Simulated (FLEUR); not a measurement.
## A series of single points on SbAs

System: SbAs (R3m, 2 atoms in the cell).
Method: Kohn-Sham DFT of a periodic cell, PBEsol, all-electron, no spin polarisation (FLEUR MaX-R8.1 (later development tree)).

The 7 runs differ only in the geometry, by an even scaling of the cell at fixed fractional positions. The structure derives from a Materials Project entry.

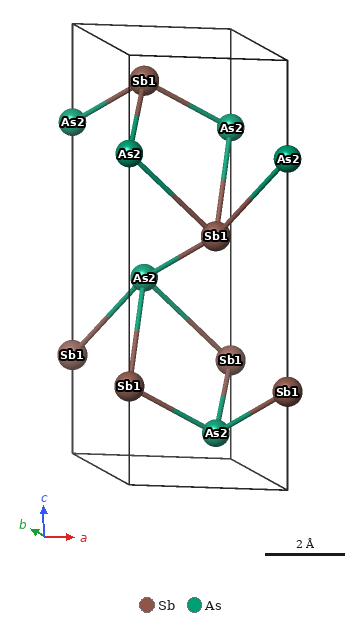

Figure 1. The structure of run 4 (ball-and-stick view of the cell 3 times as large as that of the calculation, set on its symmetry axes, seen slightly off an axis; atoms are numbered from 1 in the order of the input). An atom can appear more than once, as a periodic image.

## Input of run 4
```
<?xml version="1.0" encoding="UTF-8" standalone="no"?>
<fleurInput fleurInputVersion="0.39">
   <comment>
      SbAs                                                                                                
   </comment>
   <calculationSetup>
      <cutoffs Kmax="4.36" Gmax="13.5" GmaxXC="13.5" numbands="0"/>
      <scfLoop itmax="60" minDistance="0.00001" maxIterBroyd="15" imix="Anderson" alpha="0.05" precondParam="0.0" spinf="2.0" sdNocoIR="T"/>
      <coreElectrons ctail="T" frcor="F" kcrel="0" coretail_lmax="0"/>
      <xcFunctional name="PBEs" relativisticCorrections="F"/>
      <magnetism jspins="1"/>
      <soc l_soc="F" theta="0.0" phi="0.0" spav="F"/>
      <expertModes spex="0" secvar="F"/>
      <geometryOptimization l_f="T" forcealpha="1.0" forcemix="BFGS" epsdisp="0.0005" epsforce="0.0002"/>
      <ldaU l_linMix="F" mixParam="0.05" spinf="1.0"/>
   </calculationSetup>
   <cell>
      <bzIntegration valenceElectrons="42.0" mode="hist" fermiSmearingEnergy="0.00183747">
         <kPointListSelection listName="default-1"/>
         <!-- k-points included here -->
         <xi:include xmlns:xi="http://www.w3.org/2001/XInclude" href="kpts.xml"> </xi:include>
      </bzIntegration>
      <!-- symmetry operations included here -->
      <xi:include xmlns:xi="http://www.w3.org/2001/XInclude" href="sym.xml"> </xi:include>
      <bulkLattice scale="1.0">
         <bravaisMatrix>
            <row-1>    3.8412729799977785     2.2177599890996036     7.0233453432494493</row-1>
            <row-2>   -3.8412729799977785     2.2177599890996036     7.0233453432494493</row-2>
            <row-3>    0.0000000000000000    -4.4355199780102339     7.0233453432494493</row-3>
         </bravaisMatrix>
      </bulkLattice>
   </cell>
   <atomSpecies>
      <species name="Antimony (Sb)" element="Sb" atomicNumber="51">
         <mtSphere radius="2.38" gridPoints="813" logIncrement="0.016"/>
         <atomicCutoffs lmax="10" lnonsphr="10"/>
         <electronConfig flipSpins="F">
            <coreConfig>(1s1/2) (2s1/2) (2p1/2) (2p3/2) (3s1/2) (3p1/2) (3p3/2) (4s1/2) (3d3/2) (3d5/2)</coreConfig>
            <valenceConfig>(4p1/2) (4p3/2) (5s1/2) (4d3/2) (4d5/2) (5p1/2) (5p3/2)</valenceConfig>
            <stateOccupation state="(5p1/2)" spinUp="0.500000" spinDown="0.500000"/>
            <stateOccupation state="(5p3/2)" spinUp="1.000000" spinDown="1.000000"/>
         </electronConfig>
         <energyParameters s="5" p="5" d="5" f="4"/>
         <lo type="SCLO" l="1" n="4" eDeriv="0"/>
         <lo type="SCLO" l="1" n="4" eDeriv="1"/>
         <lo type="SCLO" l="2" n="4" eDeriv="0"/>
         <lo type="SCLO" l="2" n="4" eDeriv="1"/>
         <lo type="SCLO" l="0" n="5" eDeriv="2"/>
         <lo type="SCLO" l="3" n="4" eDeriv="2"/>
      </species>
      <species name="Arsenic (As)" element="As" atomicNumber="33">
         <mtSphere radius="2.25" gridPoints="767" logIncrement="0.016"/>
         <atomicCutoffs lmax="9" lnonsphr="9"/>
         <electronConfig flipSpins="F">
            <coreConfig>(1s1/2) (2s1/2) (2p1/2) (2p3/2) (3s1/2)</coreConfig>
            <valenceConfig>(3p1/2) (3p3/2) (4s1/2) (3d3/2) (3d5/2) (4p1/2) (4p3/2)</valenceConfig>
            <stateOccupation state="(4p1/2)" spinUp="0.500000" spinDown="0.500000"/>
            <stateOccupation state="(4p3/2)" spinUp="1.000000" spinDown="1.000000"/>
         </electronConfig>
         <energyParameters s="4" p="4" d="3" f="4"/>
         <lo type="SCLO" l="1" n="3" eDeriv="0"/>
         <lo type="SCLO" l="1" n="3" eDeriv="1"/>
         <lo type="HELO" l="2" n="4" eDeriv="0"/>
         <lo type="HELO" l="2" n="4" eDeriv="1"/>
         <lo type="SCLO" l="0" n="4" eDeriv="2"/>
         <lo type="SCLO" l="3" n="4" eDeriv="2"/>
      </species>
   </atomSpecies>
   <atomGroups>
      <atomGroup species="Antimony (Sb)">
         <relPos label="                   1">-.2290984100 -.2290984100 -.2290984100</relPos>
         <force calculate="T" relaxXYZ="TTT"/>
      </atomGroup>
      <atomGroup species="Arsenic (As)">
         <relPos label="                   2">.2291004100 .2291004100 .2291004100</relPos>
         <force calculate="T" relaxXYZ="TTT"/>
      </atomGroup>
   </atomGroups>
   <output dos="F" band="F" slice="F">
      <checks vchk="F" cdinf="F"/>
      <bandDOS minEnergy="-.5*Htr" maxEnergy="0.5*Htr" sigma="0.015" storeEVData="T"/>
      <vacuumDOS vacdos="F" integ="F" star="F" nstars="0" locx1="0.0" locy1="0.0" locx2="0.0" locy2="0.0" nstm="0" tworkf="0.0"/>
      <unfoldingBand unfoldBand="F" supercellX="1" supercellY="1" supercellZ="1"/>
      <plotting iplot="0" polar="F">
         <plot TwoD="T" vec1="  1.0  0.0  0.0" vec2="  0.0  1.0  0.0" vec3="  0.0  0.0  1.0" zero="  0.0  0.0  0.0" file="plot"/>
      </plotting>
      <chargeDensitySlicing numkpt="0" minEigenval="0.0" maxEigenval="0.0" nnne="0" pallst="F"/>
      <specialOutput eonly="F"/>
      <moessbauerParams electricFieldGradient="T" isomerShift="T" coreHyperfine="T" valenceHyperfine="T"/>
      <magneticCircularDichroism mcd="F" energyLo="-10.0" energyUp="0.0"/>
   </output>
  <!-- We include the file relax.xml here to enable relaxations (see documentation) -->
  <xi:include xmlns:xi="http://www.w3.org/2001/XInclude" href="relax.xml"> <xi:fallback/> </xi:include>
</fleurInput>
```

Command:
```bash
inpgen -f crystal.txt -profile fastHighL; fleur_MPI
```

Run 3 has the same physical settings and fractional positions; its lattice vectors (Å) are:
```
   2.019071    1.165711    3.691650
  -2.019071    1.165711    3.691650
   0.000000   -2.331423    3.691650
```

## Results, with one run withheld

| run | volume per atom (Å³) | free energy per atom, from the lowest run given (meV) |
| --- | --- | --- |
| 1 | 25.003 | 5.48 |
| 2 | 25.535 | 0.00 |
| 3 | 26.067 | ? |
| 4 | 26.599 | 3.02 |
| 5 | 27.131 | 10.58 |
| 6 | 27.663 | 21.66 |
| 7 | 28.194 | 35.86 |

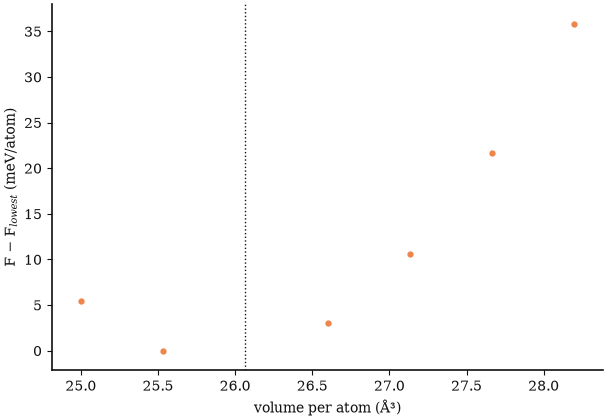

Figure 2. Free energy per atom of the runs given; the dotted line marks run 3.

Fit the runs given and predict run 3.

A cubic polynomial in V^(−2/3) (the Birch–Murnaghan form), fitted to the 6 runs given, misses them by under 0.01 meV per atom. With x = V^(−2/3) − 0.11209 Å⁻², it reads F = 3.5454 − 4048.2 x + 9.1133e+05 x² + 6.629e+05 x³ (meV per atom). At run 3 it gives −0.66 meV per atom, and the run itself gives −0.67. The fit has its minimum at 25.876 Å³ per atom, where V d²F/dV² gives 65.9 GPa. Cell shape and fractional positions are held, so this is the stiffness under even scaling; the relaxed bulk modulus wasn't computed.

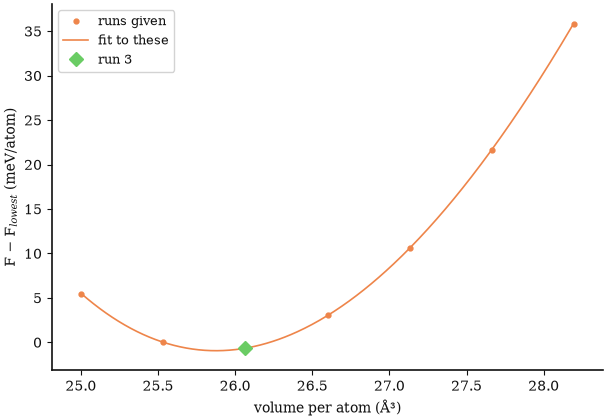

Figure 3. The fit and the withheld run.

## Output (run 3)
```
Welcome to FLEUR        (www.flapw.de)
      MaX-Release 8.1          (www.max-centre.eu)

 ========== k-point set info ==========
 Selected k-point list: default-1
 k-point list type: mesh
 8 x 8 x 8
 Number of k points: 65

 ------------Calculation Setup---------------------------
 Number of MPI-tasks      :            1
 Number of PE/node        :            1
 Number of OMP-threads    :            1
 Most efficient MPI parallelization for:
           1           5          13          65
 Additional eigenvalue parallelization possible
 Number of basis functions:          591
 Approximate size of matrices (H+S) per k-point:         0.010 GB
 --------------------------------------------------------

 Iteration:     1   Distance:       5.32255064 me/bohr^3

 Iteration:     2   Distance:       4.93750761 me/bohr^3

 Iteration:     3   Distance:       2.36470994 me/bohr^3

 Iteration:     4   Distance:       0.85134422 me/bohr^3

 Iteration:     5   Distance:       0.69947281 me/bohr^3

 Iteration:     6   Distance:       0.10302956 me/bohr^3

 Iteration:     7   Distance:       0.05806857 me/bohr^3

 Iteration:     8   Distance:       0.02412293 me/bohr^3

 Iteration:     9   Distance:       0.00453787 me/bohr^3

 Iteration:    10   Distance:       0.00411495 me/bohr^3

 Iteration:    11   Distance:       0.00047622 me/bohr^3

 Iteration:    12   Distance:       0.00008840 me/bohr^3

 Iteration:    13   Distance:       0.00007628 me/bohr^3

 Iteration:    14   Distance:       0.00001902 me/bohr^3

 Iteration:    15   Distance:       0.00000440 me/bohr^3

 ********************************************************************
 Run finished successfully
 Stop message:
   all done
 ********************************************************************
```

Wall times with 2 atoms in the input: PBEsol equation of state (6 runs), 3.4 to 4.2 min each; PBEsol single point, 5.9 min. They ran on one thread of Intel Xeon Platinum 8259CL (Skylake/Cascade Lake). This isn't a like-for-like benchmark. The hosts were shared, so the times are rough.
